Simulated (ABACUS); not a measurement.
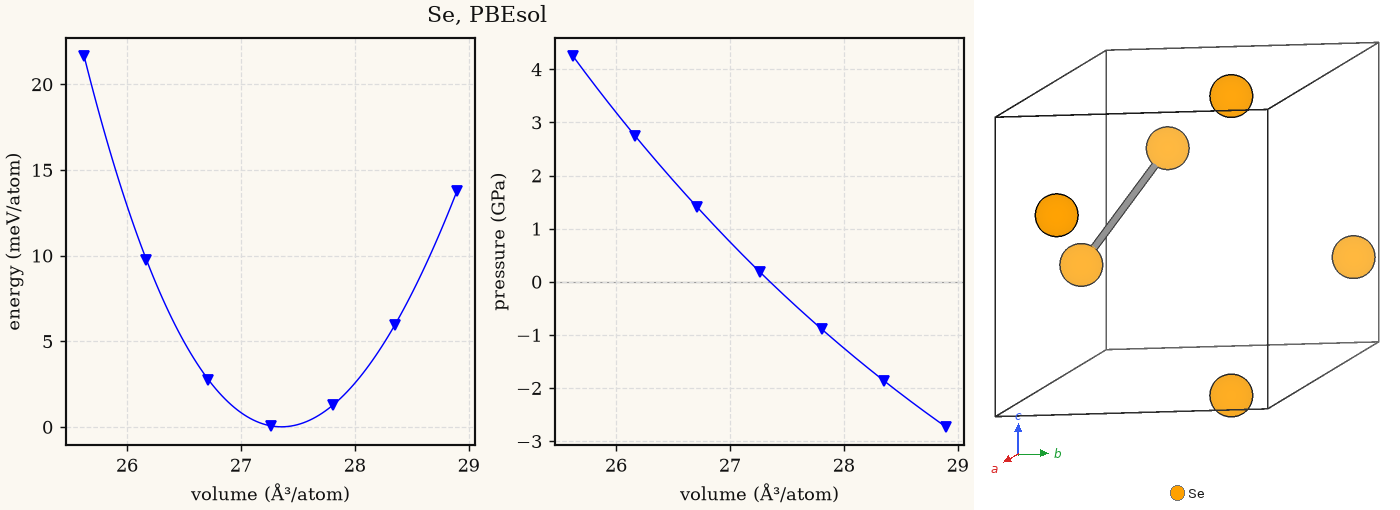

The figure shows the energy and pressure against volume for Se, space group P3_121 (No. 152). The conventional cell is drawn beside the plot.

Cell as given: a = 4.366 Å, b = 4.366 Å, c = 4.954 Å, α = 90.00°, β = 90.00°, γ = 120.00°; 3 atoms.

Calculation (ABACUS 3.10.1): DFT in plane waves or numerical atomic orbitals with pseudopotentials, no spin polarisation; energies at scaled volumes of the given cell, shape and fractions fixed, counted from the fit's minimum, third-order Birch-Murnaghan fit. Level: PBEsol.

- k mesh: 7×7×6
- occupations: Fermi–Dirac
- smearing width: 0.05 eV
- potentials: PseudoDojo NC SR 0.4.1 PBEsol standard
- wave cutoff: 1184 eV
- density cutoff: 4735 eV
- program settings: basis pw

**Give the fitted equation-of-state parameters.**

A third-order Birch–Murnaghan fit gives V0 = 27.36 Å³/atom, B0 = 56.1 GPa and B′ = 4.4.

**What does the pressure do across the range?**

It falls from 4.24 GPa at volume 25.63 Å³/atom to −2.73 GPa at 28.90 Å³/atom, and changes sign near 27.36 Å³/atom.

Note: the atomic fractions, and in a volume scan the shape, are frozen while scaling, which makes layered, chain and framework solids too stiff.

Cost: 8 timed runs behind this (PBEsol equation of state; inputs of 3 atoms) needed 83 s to 12 min of wall time each (median 1.8 min), on 4 MPI ranks of Intel Xeon at 2.5 GHz (Skylake/Cascade Lake). Launch command: `OMP_NUM_THREADS=1 mpirun -np 4 abacus > log`. The hosts were shared with other jobs.
